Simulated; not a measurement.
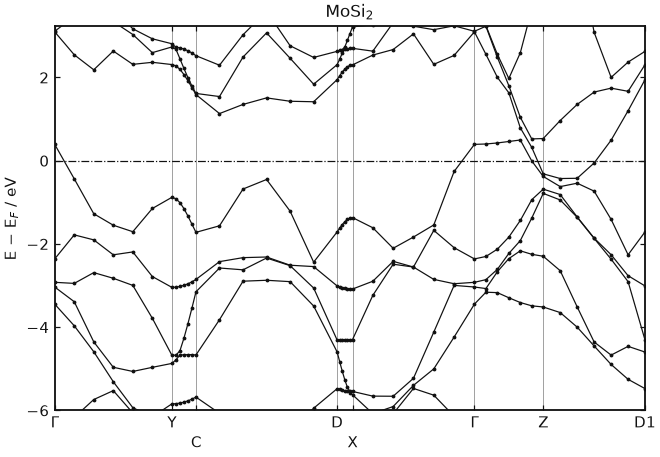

Band structure of MoSi$_{2}$, space group Fmmm, 3 atoms in the primitive cell, strain shear xy of 0.04 (a = 4.51 Å, b = 4.51 Å, c = 4.56 Å, α = 138.68°, β = 138.68°, γ = 58.86°). Computed with an electronic-structure code: PBEsol, all-electron LAPW, no spin polarisation, no spin-orbit coupling, 12×12×12 k mesh, Fermi-Dirac smearing of 0.05 eV. Energies are counted from the Fermi level. The path runs straight from each named point to the next. The path has few k points, so lines between them are rough.

A metal: bands cross the Fermi level along this path. At C the nearest levels lie 1.72 eV below and 1.59 eV above the Fermi level.

Bands are joined in order of energy, so crossings between the computed points show as kinks or gaps. In reduced coordinates of the cell that was run, Y is (0, 0, −0.5), C is (0.099, −0.099, −0.5), D is (0.5, −0.5, −0.065), X is (0.5, −0.5, 0), Z is (0.5, 0.5, −0.5) and D1 is (0.5, 0.5, −0.935).

Run time: the PBEsol band structure behind this (3 atoms in its input) took 36 s on 2 threads of Arm Neoverse V2, with a peak memory of 0.85 GiB. The host was shared with other jobs. The program was a development build.
